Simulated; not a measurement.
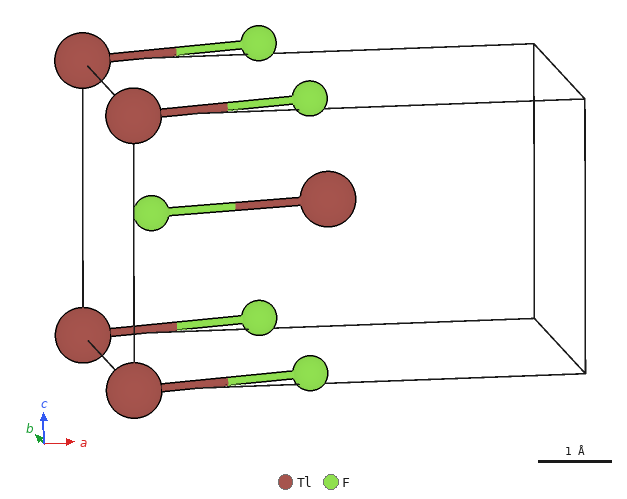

Crystal structure, ball-and-stick style, seen slightly off an axis. The unit cell is drawn as a box. Finite groups of bonded atoms are drawn whole.

TlF, a = 6.32 Å, b = 3.85 Å, c = 3.85 Å, α = 89.38°, β = 90.00°, γ = 90.00°.

Theory: DFT PBEsol, scalar-relativistic, plane waves, PAW. Numerical settings: plane-wave cutoff 420 eV, a 4×6×6 grid in reciprocal space, Gaussian smearing of 0.05 eV, no spin polarisation.

Does it come out as a metal, or with a gap?

A semiconductor at this level, with a gap of 2.95 eV on the k-mesh (the true edges may lie between mesh points, so the gap can be somewhat smaller).

What pressure does the calculation give for this cell?

The computed pressure is -2.4 GPa (stretched: it would shrink).

It goes back to a structure listed in the Materials Project. The cell was then strained or its atoms displaced on purpose. An electronic-structure calculation with the program was run on it.

Run time: the PBEsol single point behind this (4 atoms in its input) took 9.7 s of wall time on one thread (processor not recorded). The program was a development build.
